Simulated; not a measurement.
SbPd. A set of calculations on one system.

Space group P6_3/mmc; the calculation finds a residual pressure of about 6 GPa at this fixed cell.

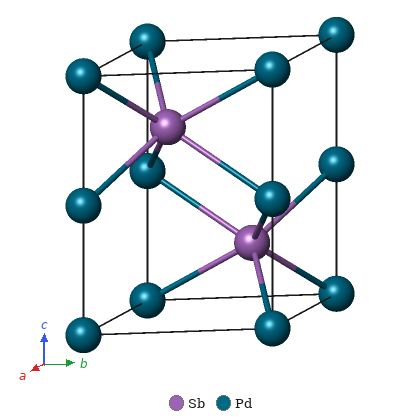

The conventional cell.

```yaml
crystal:
  lattice:
    - [4.07530, 0.00000, 0.00000]
    - [-2.03765, 3.52931, 0.00000]
    - [0.00000, 0.00000, 5.59100]
  atoms:
    - { symbol: Sb, position: [0.33333, 0.66667, 0.25000] }
    - { symbol: Sb, position: [0.66667, 0.33333, 0.75000] }
    - { symbol: Pd, position: [0.00000, 0.00000, 0.00000] }
    - { symbol: Pd, position: [0.00000, 0.00000, 0.50000] }
```

Method: DFT PBE, scalar-relativistic, plane waves, PAW.

Core electrons are frozen (PAW), so the maps are meaningful between the atoms, not at the nuclei.

### 1. Bonding charge

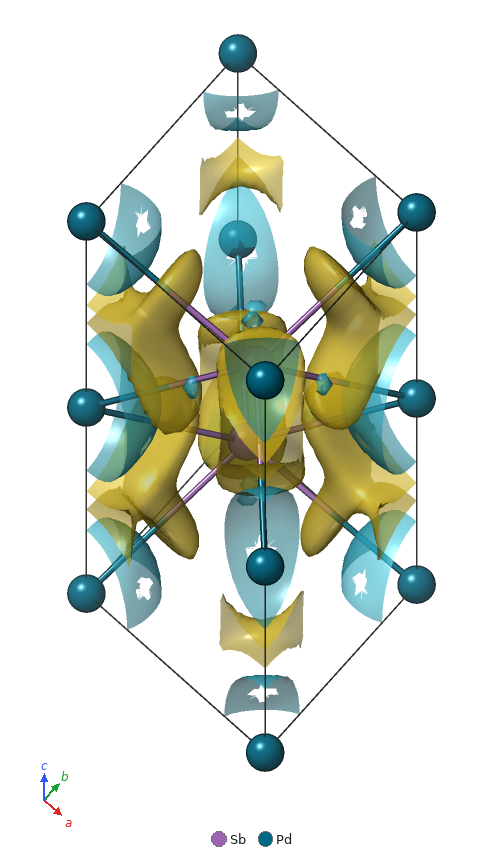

*Density of the crystal less the sum of free-atom densities: yellow surfaces at +0.04 and cyan ones at −0.04 e/Å³, in the conventional cell seen at an oblique angle (the regions close to the nuclei are left out). Cores are masked to 0.9 Å (Sb) and 0.9 Å (Pd).*

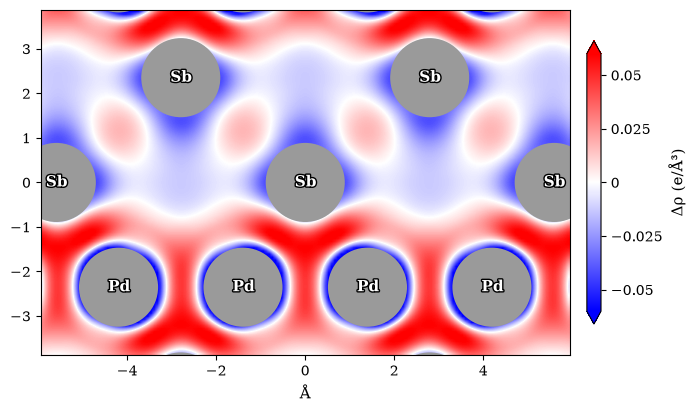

Also shown: a map on the (110) plane of the conventional cell, with grey discs over the atomic cores.

What does the deformation density say about the bonding?

Answer. Pd–Sb (2.74 Å): Δρ is +0.06 e/Å³ at the midpoint. Pd–Pd (2.80 Å): Δρ is +0.05 e/Å³ at the midpoint. Over the whole cell, outside the masked cores, the largest gain, 0.06 e/Å³, lies 1.4 Å from a palladium nucleus and 1.4 Å from an antimony one, and the largest loss lies at the edge of the masked core of Pd. The rearranged charge, half the integral of |Δρ|, is about 0.29 e an atom. Bader charges: Sb +0.46 and Pd −0.46 e.

### 2. One group of states

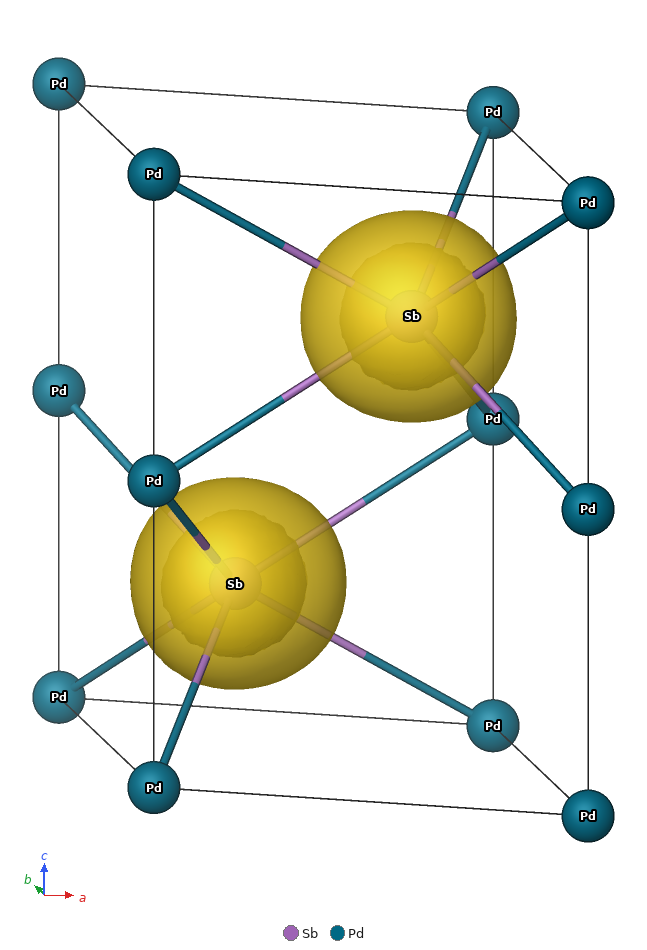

Density of the Kohn–Sham states from −12.2 to −8.7 eV about the Fermi level (a separate group of bands), scaled to one electron a cell: yellow surface at 0.04 1/Å³, in the conventional cell seen slightly off an axis.

Describe these states.

Answer. Löwdin projections on the PAW files' atomic orbitals give Sb 5s (80 %), Pd 4d (10 %) and Sb 5p (10 %). In space (atomic cells sized by Bader volumes) the density divides as Sb about 80 % and Pd about 20 %. It nearly vanishes midway along the shortest Pd–Pd contact. The group holds 4 electrons when full, in the cell of the calculation (4 atoms).

### 3. Moving an atom

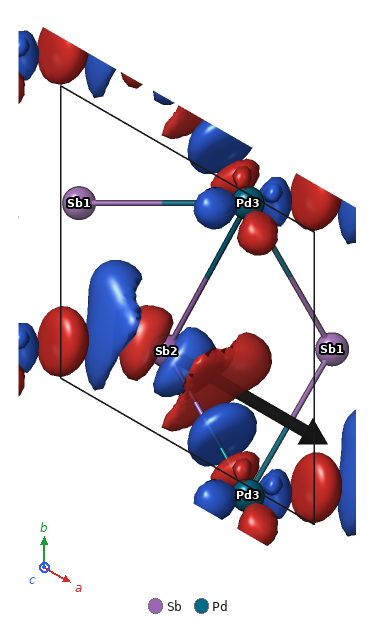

Sb2 was moved by 0.05 Å along [1 0 0] in the axes of the cell drawn (arrow, not to scale). Change of the density less the rigid motion of the neutral atom's own density: blue surfaces at +0.003 and red ones at −0.003 e/Å³, in the cell of the calculation (origin moved) seen along the c axis.

Describe the electronic response.

Answer. About 0.03 e is rearranged in the cell. Outside the cores the largest gain lies at the edge of the masked core of Sb, and the largest loss lies there too, on other sides.

What restoring force does the calculation give for this move?

Answer. The force on it changes by 0.35 eV/Å along the move, against it: a stiffness of about 6.9 eV/Å² for this sublattice shift.

Time and hardware: 3 timed runs behind this (inputs of 4 atoms) took 20 s to 2.4 min of wall time each, on one thread of Arm Neoverse N1. Launch command: `dft run input.yaml --threads 1 --pin off --max-ram 2560MiB --backend cpu --events-out ev --progress --plain --runs-dir out`. The hosts were shared, and the program was a development build.
